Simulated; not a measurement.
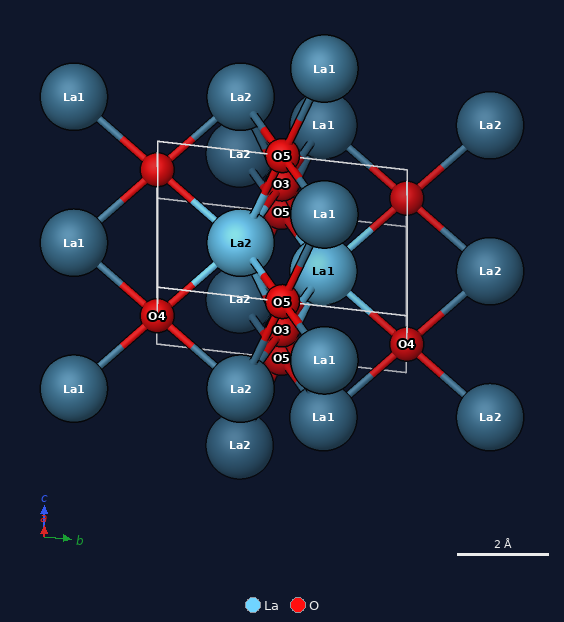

The structure as given in the input (ball-and-stick view of the cell of the calculation, seen at an oblique angle; neighbours outside the cell are drawn fainter; atoms are numbered from 1 in the order of the input). Near neighbours in the crystal (not all of them lie inside the picture): La has 6 O at 2.46 Å; O has 4 La at 2.46 Å.

# Single-point calculation, with input and output: La$_{2}$O$_{3}$

System: La$_{2}$O$_{3}$ (5 atoms in the cell).
Method: DFT, r2SCAN, plane waves, PAW, no spin polarisation.

The structure derives from an entry of the Crystallography Open Database. Some settings of this run were made unusual or wrong on purpose. Figures and captions count atoms from 1; the log counts them from 0 in places.

The input:
```yaml
crystal:
  lattice:
    - [6.356119112389, 0.0, 0.0]
    - [-3.178059556195, 5.504560620809, 0.0]
    - [0.0, 0.0, 3.2772022344]
  atoms:
    - { symbol: La, position: [0.3333333333333, 0.6666666666667, 0.4996304117] }
    - { symbol: La, position: [0.6666666666667, 0.3333333333333, 0.5003695883] }
    - { symbol: O, position: [0.5, 0.5, 0.0] }
    - { symbol: O, position: [0.5, 0.0, 0.0] }
    - { symbol: O, position: [0.0, 0.5, 0.0] }
basis:
  ecutwfc: 500
  ecutrho_ratio: 1
kpoints:
  mp_grid: { grid: [4, 4, 8] }
hamiltonian:
  xc: r2scan
scf:
  occupations: { method: gaussian, width: 0.05 }
  max_iter: 50
output:
  forces: true
  stress: true
```

Launch command:
```bash
dft run input.yaml --threads 4 --pin off --max-ram 8192MiB --backend cpu --events-out ev --progress --plain --runs-dir out
```

What the program printed:
```
Warning: basis.ecutrho_ratio = 1 (ecutrho = 500 eV) is below the records' recommended 2000 eV
settings of this run that can trade accuracy for cost: basis.ecutrho_ratio < 4. Do not mix this run's numbers with those of runs without the same settings; the input reference describes each key
Engine: dft, x86_64-unknown-linux-gnu
Pseudopotentials: kind: paw
Pseudopotential: La, paw, valence charge 11, recommended cutoff 500 eV (meta_gga), La.paw
Pseudopotential: O, paw, valence charge 6, recommended cutoff 500 eV (meta_gga), O.paw
Functional definition: r2SCAN
  parameter k0 = 0.174
  parameter k1 = 0.065
  parameter a1 = 4.9479
  exchange = r2scan_x(k0 = k0, k1 = k1, a1 = a1)
  correlation = r2scan_c
Crystal: 5 atoms, lattice volume = 114.662 Å³
Basis set: ecut = 500 eV, 2873 PW (Γ), exchange–correlation on 144×144×72 points (64 copies of the dense FFT grid, shifted against one another)
Bands: 25, of which v1, the nominal top of the filled ones, is band 20 counted from 1 (19 counted from 0)
Symmetry: 12 space group operations
Space group: P-3m1 (ITA 164), of the structure as read, at distance tolerance 4.9e-5 Å
k-points: 23 of 128
Non-local potential: La, projectors of the file, l = 0: 3, l = 1: 2, l = 2: 2, l = 3: 3
Non-local potential: O, projectors of the file, l = 0: 2, l = 1: 2, l = 2: 1
PAW form: soft (Blöchl's): semilocal exchange-correlation on the pseudo side does not see the compensation charge
PAW frozen core: La, regenerated for the run's functional (the file was generated under x = pbe(κ = 0.804, μ = 0.2195149727645171), c = pbe(β = 0.06672455060314922))
PAW frozen core: O, regenerated for the run's functional (the file was generated under x = pbe(κ = 0.804, μ = 0.2195149727645171), c = pbe(β = 0.06672455060314922))
PAW one-centre angular grid: La, 974 points (default); XC on 160 Gauss nodes
PAW one-centre angular grid: O, 302 points (default); XC on 160 Gauss nodes
Initial density: superposition of atomic densities (neutral atoms: chi_scale 0, normalization atom), corrected by the library's trained network
Initial wavefunctions: pseudopotential atomic-orbital guess
Functional: x = r2scan, c = r2scan; τ floored in thin density (d = 2e-4 eV/Å³)
SCF iter   1: F=—  HF=-14245.420081 eV  |F-HF|=—  |Δ(HF+E_count)|=         —  Δρ=1.79e-2  dr2=4.60e-1  dr2_τ=3.33e-1  ethr=1.77e-3  ⟨swp⟩=6.9  Hψ=2926  notcnv=0
preconditioner: auto → Resta (q_TF=auto, 2.289 Å⁻¹)  ε∞=3.4  [insulator: Δε(μ)=2.172 eV  Ē_g=13.470 eV  σ=0.050 eV  W_gap=1.00  n_scr=32 (ndim 8)  ℏωp=20.8 eV  f_vac=0.261  D(μ)=0.00/eV (n_scr^D=0)  ε∞_Penn≈3.4  vacuum switching on, ρ_ref=1.3e-2 e/Å³]
SCF iter   2: F=—  HF=-14245.456248 eV  |F-HF|=—  |Δ(HF+E_count)|=   3.62e-2  Δρ=8.75e-3  dr2=4.01e-2  dr2_τ=2.74e-2  ethr=1.15e-3  ⟨swp⟩=4.2  Hψ=1363  notcnv=0  defer=21
SCF iter   3: F=—  HF=-14245.451363 eV  |F-HF|=—  |Δ(HF+E_count)|=   4.88e-3  Δρ=3.07e-3  dr2=6.68e-3  dr2_τ=1.41e-4  ethr=1.00e-4  ⟨swp⟩=2.0  Hψ=973  notcnv=0  defer=21
SCF iter   4: F=—  HF=-14245.452839 eV  |F-HF|=—  |Δ(HF+E_count)|=   1.48e-3  Δρ=7.14e-4  dr2=3.25e-4  dr2_τ=1.40e-5  ethr=1.67e-5  ⟨swp⟩=3.3  Hψ=1135  notcnv=0  defer=21
SCF iter   5: F=—  HF=-14245.453046 eV  |F-HF|=—  |Δ(HF+E_count)|=   2.08e-4  Δρ=1.27e-4  dr2=1.99e-5  dr2_τ=1.44e-6  ethr=8.11e-7  ⟨swp⟩=2.0  Hψ=1003  notcnv=0  defer=21
SCF iter   6: F=—  HF=-14245.453055 eV  |F-HF|=—  |Δ(HF+E_count)|=   8.65e-6  Δρ=2.85e-5  dr2=8.85e-7  dr2_τ=7.25e-8  ethr=4.97e-8  ⟨swp⟩=2.4  Hψ=1032  notcnv=0  defer=21
SCF iter   7: F=-14245.453054 eV  HF=-14245.453054 eV  |F-HF|=1.12e-7  |Δ(HF+E_count)|=   8.90e-7  Δρ=6.98e-6  dr2=4.40e-8  dr2_τ=1.04e-9  ethr=2.87e-10  ⟨swp⟩=5.0  Hψ=2495  notcnv=0
SCF 1 converged in 7 iterations: F = -14245.453054 eV  dr2 = 4.40e-8
  greatest PAW one-centre occupation: 0.967 electrons in one spin orbital (limit 2), on the La atom at site 1 (counted from 0), in its partial waves of l = 0
SCF converged after 7 iterations
Free energy (F): -14245.453054 eV
Harris-Foulkes:  -14245.453054 eV  (|F-HF|=1.12e-7)
Internal energy: -14245.453054 eV  (E = F + TS)
E sigma→0 (E₀):  -14245.453054 eV
Fermi energy:    6.565035 eV
--- Per-component energies (eV) ---
  E_band       = -205.367760
  E_kinetic    = 913.228127
  E_local      = -2812.680649  (includes V_loc(G=0)·N_el)
  E_nonlocal   = 333.688808
  E_hartree    = 1101.451599
  E_xc         = -487.541183
  E_vxc        = -641.755038  (∫ρ·V_xc dr)
  E_paw        = -11356.246303  (= ΣΔE_a)
  E_vpaw       = -237.720460  (= ΣTr[D̂ρ^β])
  E_aug_tail   = 0.254972  (compensation charges beyond the density's cutoff)
  E_vtau       = 36.709203  (kinetic-family band-sum trace: ∫τ·v_τ [+ j·A + Jᵃ·Aᵃ] dr)
  E_ewald      = -1937.649627
  E_core_change = 0.041202  (= ΣΔE_core)
  E_smearing   = -0.000000  (= −TS)
  E_closure    = 0.000000  (closes the sum)
  Σ components = -14245.453054   (vs F -14245.453054, Δ=0.00e0)
--- Forces (eV/Å), atoms counted from 1 ---
  atom   1  La    -0.00000000    -0.00000000     0.00263365
  atom   2  La     0.00000000     0.00000000    -0.00263365
  atom   3  O     -0.00000000    -0.00000000     0.00000000
  atom   4  O      0.00000000     0.00000000     0.00000000
  atom   5  O     -0.00000000     0.00000000    -0.00000000
  max |Σ_I F_I| component: 4.34e-19 eV/Å
--- Stress (GPa, compression-positive) ---
        1.527243      -0.000000      -0.000000
       -0.000000       1.527243       0.000000
        0.000000       0.000000       1.937385
  P = ⅓ Tr σ = 1.6640 GPa (16.640 kbar)
settings of this run that can trade accuracy for cost: basis.ecutrho_ratio < 4. Do not mix this run's numbers with those of runs without the same settings; the input reference describes each key
```

What the run reported:

```json
{"quantity": "outcome", "value": "converged"}
{"quantity": "space group (tolerance 0.01 Å)", "value": "P6/mmm (191)"}
{"quantity": "electrons treated", "value": "40"}
{"quantity": "free energy", "value": "−14245.4531 eV"}
{"quantity": "Fermi energy", "value": "6.565 eV"}
{"quantity": "pressure", "value": "1.66 GPa"}
{"quantity": "largest force (length of the vector)", "value": "0.003 eV/Å"}
{"quantity": "hardware", "value": "4 threads of Intel Xeon @ 2.80GHz (Skylake/Cascade Lake), 24 GiB of memory available, shared host"}
{"quantity": "wall time", "value": "2.7 s (CPU time 9.6 s)"}
{"quantity": "peak memory", "value": "0.62 GiB"}
```

Diagnosis:

This input holds a deliberate fault: a density cutoff below the usual four times the waves' (`basis.ecutrho_ratio`). The density grid cannot represent the products of the waves. The run converged all the same; its numbers are those of the faulty input and shouldn't be used. The program warns: the cutoff is below the recommended one.
